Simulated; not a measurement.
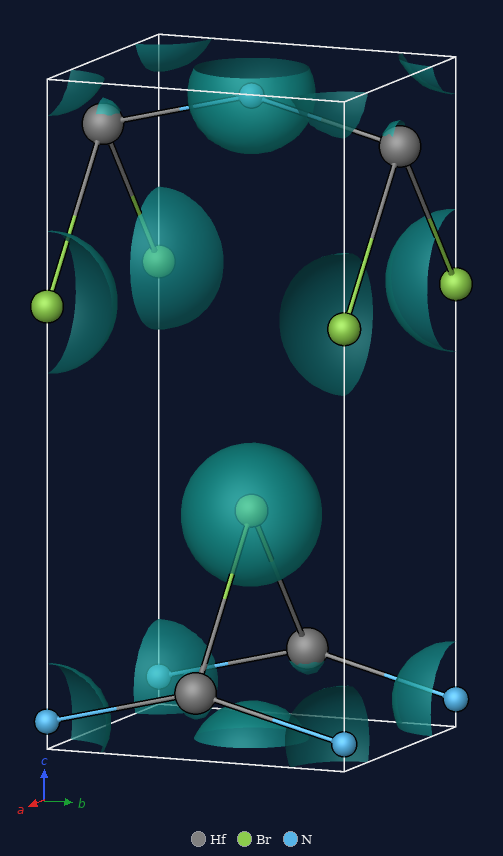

Figure. HfBrN. Density of the Kohn–Sham states from −15.6 to −13.4 eV about the valence-band maximum (a separate group of bands (semicore or deep states)), scaled to one electron a cell: teal surface at 0.03 1/Å³, in the conventional cell seen slightly off an axis.

Space group Pmmn; not relaxed (largest force 0.5 eV/Å).

Method: DFT r2SCAN, scalar-relativistic, plane waves, PAW.

Core electrons are frozen (PAW), so the fields are smoothed inside the atomic spheres.

```xyz
6
Lattice="3.5609 0.0000 0.0000 0.0000 4.1165 0.0000 0.0000 0.0000 8.6440" Properties=species:S:1:pos:R:3 pbc="T T T"
Hf    0.0000    2.0583    0.8644
Hf    1.7805    0.0000    7.7796
Br    1.7805    2.0583    2.9329
Br    0.0000    0.0000    5.7111
N     1.7805    2.0583    8.2896
N     0.0000    0.0000    0.3544
```

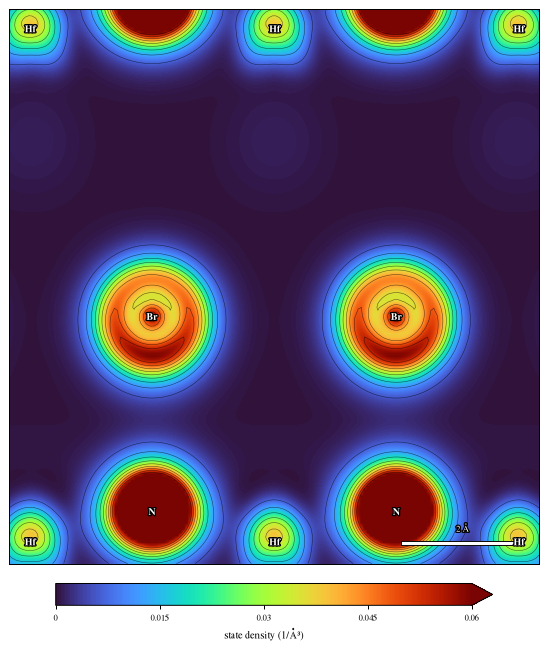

Second picture: a map on the (100) plane of the conventional cell.

Question: What is the character of these states?

Answer: Löwdin projections on the PAW files' atomic orbitals give Br 4s (45 %), N 2s (35 %) and Hf 5d (10 %).
- In space (atomic cells sized by Bader volumes) the density divides as Br about 50 %, N about 45 % and Hf little.
- The group holds 8 electrons when full, in the cell of the calculation (6 atoms).

Of two timed runs behind this (inputs of 6 atoms), the shorter needed 38 s of wall time and the longer 97 s, on 2 threads of Arm Neoverse N1. Launch command: `dft run input.yaml --threads 2 --pin off --max-ram 4096MiB --backend cpu --events-out ev --progress --plain --runs-dir out`. The hosts were shared, so the times are rough. The program was a development build.
